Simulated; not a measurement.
```yaml
crystal:
  lattice:
    - [13.03405, 0.00000, 0.00000]
    - [0.00000, 13.03405, 0.00000]
    - [0.00000, 0.00000, 5.24807]
  atoms:
    - { symbol: Si, position: [0.38130, 0.21021, 0.00000] }
    - { symbol: Si, position: [0.88130, 0.71021, 0.50000] }
    - { symbol: Si, position: [0.78979, 0.38130, 0.00000] }
    - { symbol: Si, position: [0.28979, 0.88130, 0.50000] }
    - { symbol: Si, position: [0.21021, 0.61870, 0.00000] }
    - { symbol: Si, position: [0.71021, 0.11870, 0.50000] }
    - { symbol: Si, position: [0.38130, 0.78979, 0.00000] }
    - { symbol: Si, position: [0.88130, 0.28979, 0.50000] }
    - { symbol: Si, position: [0.61870, 0.21021, 0.00000] }
    - { symbol: Si, position: [0.11870, 0.71021, 0.50000] }
    - { symbol: Si, position: [0.11870, 0.28979, 0.50000] }
    - { symbol: Si, position: [0.61870, 0.78979, 0.00000] }
    - { symbol: Si, position: [0.21021, 0.38130, 0.00000] }
    - { symbol: Si, position: [0.71021, 0.88130, 0.50000] }
    - { symbol: Si, position: [0.28979, 0.11870, 0.50000] }
    - { symbol: Si, position: [0.78979, 0.61870, 0.00000] }
    - { symbol: O, position: [0.35715, 0.14285, 0.75000] }
    - { symbol: O, position: [0.85715, 0.64285, 0.25000] }
    - { symbol: O, position: [0.35715, 0.85715, 0.25000] }
    - { symbol: O, position: [0.85715, 0.35715, 0.75000] }
    - { symbol: O, position: [0.64285, 0.14285, 0.25000] }
    - { symbol: O, position: [0.14285, 0.64285, 0.75000] }
    - { symbol: O, position: [0.14285, 0.35715, 0.25000] }
    - { symbol: O, position: [0.64285, 0.85715, 0.75000] }
    - { symbol: O, position: [0.14285, 0.35715, 0.75000] }
    - { symbol: O, position: [0.64285, 0.85715, 0.25000] }
    - { symbol: O, position: [0.14285, 0.64285, 0.25000] }
    - { symbol: O, position: [0.64285, 0.14285, 0.75000] }
    - { symbol: O, position: [0.85715, 0.35715, 0.25000] }
    - { symbol: O, position: [0.35715, 0.85715, 0.75000] }
    - { symbol: O, position: [0.35715, 0.14285, 0.25000] }
    - { symbol: O, position: [0.85715, 0.64285, 0.75000] }
    - { symbol: O, position: [0.50000, 0.24304, 0.00000] }
    - { symbol: O, position: [0.00000, 0.74304, 0.50000] }
    - { symbol: O, position: [0.25696, 0.00000, 0.50000] }
    - { symbol: O, position: [0.75696, 0.50000, 0.00000] }
    - { symbol: O, position: [0.24304, 0.50000, 0.00000] }
    - { symbol: O, position: [0.74304, 0.00000, 0.50000] }
    - { symbol: O, position: [0.00000, 0.25696, 0.50000] }
    - { symbol: O, position: [0.50000, 0.75696, 0.00000] }
    - { symbol: O, position: [0.31326, 0.31326, 0.00000] }
    - { symbol: O, position: [0.81326, 0.81326, 0.50000] }
    - { symbol: O, position: [0.68674, 0.31326, 0.00000] }
    - { symbol: O, position: [0.18674, 0.81326, 0.50000] }
    - { symbol: O, position: [0.31326, 0.68674, 0.00000] }
    - { symbol: O, position: [0.81326, 0.18674, 0.50000] }
    - { symbol: O, position: [0.18674, 0.18674, 0.50000] }
    - { symbol: O, position: [0.68674, 0.68674, 0.00000] }
```

Space group I4/mmm; a structure from a database of computed crystals, not necessarily the ambient phase; computed pressure about 3 GPa in this cell.

These are results of DFT, PBE, plane-wave PAW, default files, scalar-relativistic, frozen cores not responding, not measurements.

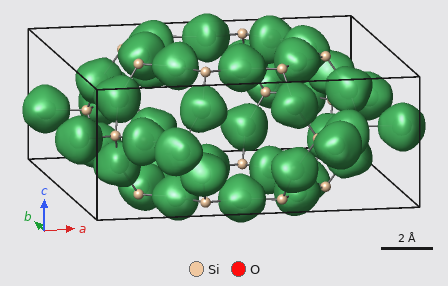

SiO$_{2}$. Isosurface of the electron localisation function at 0.7 (green), seen slightly off an axis. Only the valence region is drawn (cores and ρ < 0.01 e/Å³ removed). Sticks mark near contacts.

Core electrons are frozen (PAW), and the valence fields are smoothed inside the atomic spheres.

What do the ELF domains correspond to?

Answer. The surface consists of 32 regions on O in which the atom's valence shell and bonds are merged, counted in one cell of 48 atoms. Any copies at cell faces, edges or corners count once. Along the contacts the grid gives the following. Si–O (1.61 Å): the ELF peaks at about 0.85 between the atoms; a polar covalent bond.

Does the calculation make it a metal, or give it a gap?

Answer. It is gapped, with a Kohn–Sham gap of 5.6 eV on the k-point mesh, an upper bound to the gap of this method.

A run of the calculation behind this (24 atoms in its input) took 44 s of wall time on one thread of Intel Xeon 6975P-C (Granite Rapids). Launch command: `dft run input.yaml --threads 1 --pin off --max-ram 2560MiB --backend cpu --events-out ev --progress --plain --runs-dir out`. The host was shared, so the time is rough. The program was a development build.
